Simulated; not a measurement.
The structure in question:

```cif
data_structure
_symmetry_space_group_name_H-M 'P 4/m m m'
_symmetry_Int_Tables_number 123
_cell_length_a 4.0782
_cell_length_b 4.0782
_cell_length_c 4.0968
_cell_angle_alpha 90.000
_cell_angle_beta 90.000
_cell_angle_gamma 90.000
_cell_volume 68.14
loop_
_atom_site_label
_atom_site_type_symbol
_atom_site_symmetry_multiplicity
_atom_site_Wyckoff_symbol
_atom_site_fract_x
_atom_site_fract_y
_atom_site_fract_z
_atom_site_occupancy
Ba1 Ba 1 a 0.00000 0.00000 0.00000 1
Ti1 Ti 1 d 0.50000 0.50000 0.50000 1
O1 O 1 c 0.50000 0.50000 0.00000 1
O2 O 2 e 0.50000 0.00000 0.50000 1
```

**Interpret the file: composition, symmetry and coordination.**

The solid is BaTiO3. Strictly the space group is P4/mmm (No. 123, within 0.01 Å). It is a distorted form of a primitive cubic structure, space group Pm-3m (No. 221) within 0.25 Å: cubic perovskite. Content of the cell: 1 Ba, 1 Ti, 3 O (Z = 1). The coordination shell of Ba holds twelve O in a cuboctahedral arrangement at 2.88 to 2.89 Å. Each Ti atom is coordinated by six O in an octahedral arrangement at 2.04 to 2.05 Å. O is linked to four Ba and two Ti in a distorted octahedral arrangement (2.88 to 2.89 Å to Ba, 2.04 to 2.05 Å to Ti). The bonds build a three-dimensional framework.

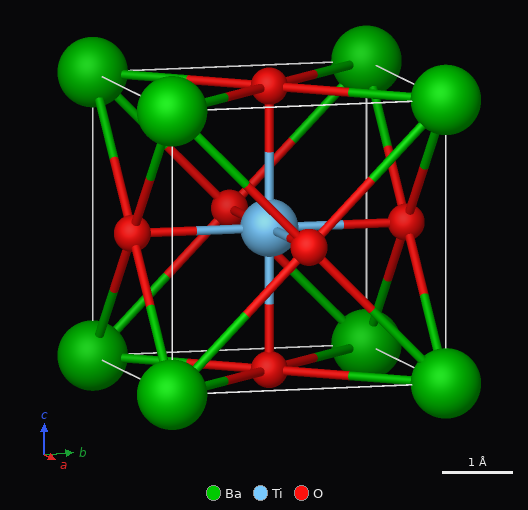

The figure gives a ball-and-stick picture of the atoms, viewed slightly off an axis. The parallelepiped is the unit cell.

The structure was taken from a structure as deposited in the Crystallography Open Database. The cell was then strained or its atoms displaced on purpose. The program was used for an electronic-structure calculation on it.

At this level of theory the cell isn't at rest (stretched, at -7 GPa), so its distances can differ from those at equilibrium, the more so the softer the solid.

Timing: the run behind this (5 atoms in its input) took 3.4 s of wall time on 2 threads of Arm Neoverse V2, with a peak memory of 0.45 GiB. The command was `dft run input.yaml --threads 2 --pin off --max-ram 6144MiB --backend cpu --events-out ev --progress --plain --runs-dir out`. The host was shared with other jobs. The program was a development build.
